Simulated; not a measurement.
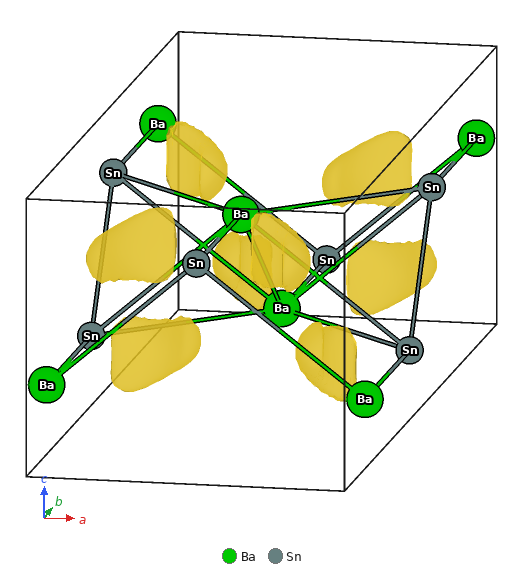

*BaSn. Isosurface of the ELF at 0.7 (yellow), seen slightly off an axis. Core shells and regions of very low density are left out. Sticks mark near contacts.*

Space group Cmcm.

These are results of an electronic-structure code, DFT r2SCAN, scalar-relativistic, plane waves, PAW, not measurements.

```yaml
crystal:
  lattice:
    - [5.36951, 0.00000, 0.00000]
    - [0.00000, 12.63647, 0.00000]
    - [0.00000, 0.00000, 4.71200]
  atoms:
    - { symbol: Ba, position: [0.00000, 0.13443, 0.25000] }
    - { symbol: Ba, position: [0.50000, 0.63443, 0.25000] }
    - { symbol: Ba, position: [0.00000, 0.86557, 0.75000] }
    - { symbol: Ba, position: [0.50000, 0.36557, 0.75000] }
    - { symbol: Sn, position: [0.00000, 0.42745, 0.25000] }
    - { symbol: Sn, position: [0.50000, 0.92745, 0.25000] }
    - { symbol: Sn, position: [0.00000, 0.57255, 0.75000] }
    - { symbol: Sn, position: [0.50000, 0.07255, 0.75000] }
```

Q: What do the ELF domains correspond to?

A: The ELF exceeds this value in eight lobes on Sn, pointing away from the bonds (lone pairs), counted in one cell of 8 atoms. Regions shared between cells count once. Along the contacts the grid gives the following. Sn–Sn (2.99 Å): the ELF reaches about 0.55 near the midpoint. Ba–Sn (3.66 Å): the ELF peaks at about 0.55 in the valence shell of Sn, 1.5 Å from its nucleus, and drops to about 0.10 between the two atoms: no shared electron pair shows on this line.

Time and hardware: a run of the r2SCAN cell relaxation behind this (4 atoms in its input) took 5.3 min on one thread of Arm Neoverse V1. Launch command: `dft run input.yaml --threads 1 --pin off --max-ram 2560MiB --backend cpu --events-out ev --progress --plain --runs-dir out`. The host was shared, and the program was a development build.
